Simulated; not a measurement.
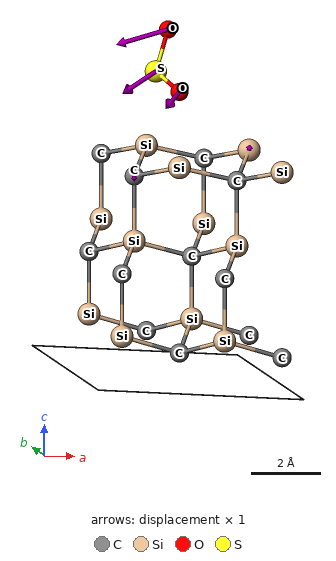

A constrained relaxation of a slab of composition Si12C12SO2 (cut from the F-43m phase). The starting structure is drawn; purple arrows show the displacements, at their true length.

Style: ball-and-stick. Shown: the cell of the calculation, outlined in the plane, without the vacuum (origin shifted), slightly off an axis.

Case: 1 SO2 a cell, tilted, over a top Si site. The slab is the (1 1 1) face of SiC with SO2 on it. 12 atoms are held fixed.

Level of theory: DFT PBE+D3(BJ), scalar-relativistic, plane waves, PAW.

Input
```yaml
crystal:
  lattice:
    - [6.1499993378, 0.0, 0.0]
    - [-3.0749996689, 5.3260556598, 0.0]
    - [0.0, 0.0, 25.119035111]
  atoms:
    - { symbol: C, position: [0.5, 0.0, 0.3184835709] }
    - { symbol: C, position: [0.5, 0.5, 0.3184835709] }
    - { symbol: C, position: [0.0, 0.0, 0.3184835709] }
    - { symbol: C, position: [0.0, 0.5, 0.3184835709] }
    - { symbol: Si, position: [0.1666666667, 0.8333333333, 0.3434718587] }
    - { symbol: Si, position: [0.1666666667, 0.3333333333, 0.3434718587] }
    - { symbol: Si, position: [0.6666666667, 0.8333333333, 0.3434718587] }
    - { symbol: Si, position: [0.6666666667, 0.3333333333, 0.3434718587] }
    - { symbol: C, position: [0.6666666667, 0.8333333333, 0.4184367222] }
    - { symbol: C, position: [0.6666666667, 0.3333333333, 0.4184367222] }
    - { symbol: C, position: [0.1666666667, 0.8333333333, 0.4184367222] }
    - { symbol: C, position: [0.1666666667, 0.3333333333, 0.4184367222] }
    - { symbol: Si, position: [0.3333333333, 0.6666666667, 0.4416101966] }
    - { symbol: Si, position: [0.3333333333, 0.1666666667, 0.4416101966] }
    - { symbol: Si, position: [0.8333333333, 0.6666666667, 0.4416101966] }
    - { symbol: Si, position: [0.8333333333, 0.1666666667, 0.4416101966] }
    - { symbol: C, position: [0.8333333333, 0.6666666667, 0.5199324772] }
    - { symbol: C, position: [0.8333333333, 0.1666666667, 0.5199324772] }
    - { symbol: C, position: [0.3333333333, 0.6666666667, 0.5199324772] }
    - { symbol: C, position: [0.3333333333, 0.1666666667, 0.5199324772] }
    - { symbol: Si, position: [0.5, 0.5, 0.5405491968] }
    - { symbol: Si, position: [0.5, 0.0, 0.5405491968] }
    - { symbol: Si, position: [0.0, 0.5, 0.5405491968] }
    - { symbol: Si, position: [0.0, 0.0, 0.5405491968] }
    - { symbol: O, position: [0.0452674915, 0.3141169423, 0.6898343897] }
    - { symbol: S, position: [-0.0587023569, 0.174931215, 0.6459274484] }
    - { symbol: O, position: [0.0, 0.0, 0.6313170146] }
basis:
  ecutwfc: 420
kpoints:
  mp_grid: { grid: [3, 3, 1] }
hamiltonian:
  xc: pbe
  dispersion: d3bj
scf:
  occupations: { method: gaussian, width: 0.05 }
output:
  forces: true
  eigenvalues: true
  write_density: true
  write_potential: true
  elf: true
  volumetric_format: npy
relax:
  adjacent_minimum: "off"
  f_tol: 0.04
  max_steps: 100
  constraints: [{ sites: [0, 1, 2, 3, 4, 5, 6, 7, 8, 9, 10, 11] }]
efield:
  axis: 3
  dipole_correction: true
  ramp_width: 0.04
```

Run as
```bash
dft run input.yaml --threads 2 --pin off --max-ram 6144MiB --backend cpu --events-out ev --progress --plain --runs-dir out
```

**Describe the change and its energy.**

Over 22 accepted moves (23 points after the start) the energy falls by 3.773 eV per cell of the calculation. The largest force component left free by the constraints goes from 11 to 0.023 eV/Å. 1 step only repeated the SCF at the same geometry. The forces were under the threshold at step 10 (counted from 0), but the run went on from there. O25 moves most: 1.60 Å at 74° to the normal (−c side). By element the largest moves are O 1.60 Å, S 1.31 Å, Si 0.17 Å, C 0.17 Å. The lattice vectors keep their values. Among the contacts that change: Si22–S26 3.551 → 2.468 Å, Si23–S26 3.227 → 2.467 Å, Si24–O27 2.280 → 1.715 Å, S26–O27 1.346 → 1.706 Å. New near contacts form: Si22–S26 (3.55 → 2.47 Å), Si23–S26 (3.23 → 2.47 Å), Si24–O27 (2.28 → 1.71 Å). Among the angles between lasting bonds that change: O25–S26–O27 120.0° → 106.7°, Si16–C18–Si24 106.3° → 113.4°, Si22–C18–Si24 112.5° → 107.2°.

Limits of the set-up: the periodic images lie only 6.1 Å apart, so the values are limited by the cell's size.

The PBE+D3(BJ) relaxation behind this (27 atoms in its input) took 13 min of wall time on 2 threads of Arm Neoverse V1, with a peak memory of 1.3 GiB. The host was shared, so the time is rough. The program was a development build.
